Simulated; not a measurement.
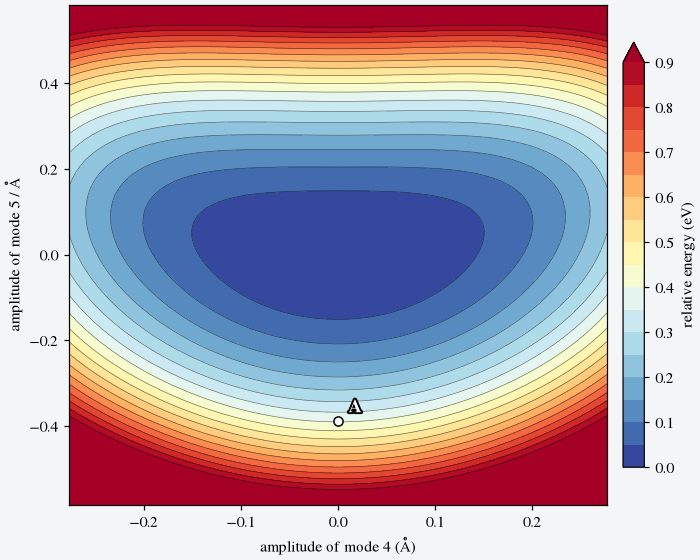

LiNbO3 (C2/m, No. 12; 10 atoms in the cell). The energy is mapped over two normal modes frozen in (zone-centre modes of the 10-atom cell of this scan). First axis: amplitude of mode 4 (75 cm⁻¹), largest displacement. Second axis: amplitude of mode 5 (169 cm⁻¹), largest displacement. Nothing is relaxed (the cell and all other modes fixed). The grid has 7 × 7 points; 28 points were computed and 21 follow by symmetry. Points are written as (first, second). Energies: eV per cell, counted from the lowest grid point. All numbers below come from DFT PBE, scalar-relativistic, plane waves, PAW. Settings: cutoff 520 eV, k-mesh 6×6×6, gaussian smearing 0.05 eV, no spin polarisation.

In the figure: filled contours, one colour for all values above the top of the scale, the point A. Between grid points the surface is interpolated.

Q: Is A at rest? If not, where is it pushed?

A: A, at (0.000 Å, −0.389 Å), is not a stationary point. The computed force is nearly zero along the first coordinate and 2.4 eV for each Å towards larger values of the second coordinate.

PAW datasets: the set soft_1.

The run behind this (10 atoms in its input) needed 11 min of wall time on 4 threads of Arm Neoverse N1. Launch command: `dft run input.yaml --threads 4 --pin off --max-ram 8192MiB --backend cpu --events-out ev --progress --plain --runs-dir out`. The host was shared, and the program was a development build.
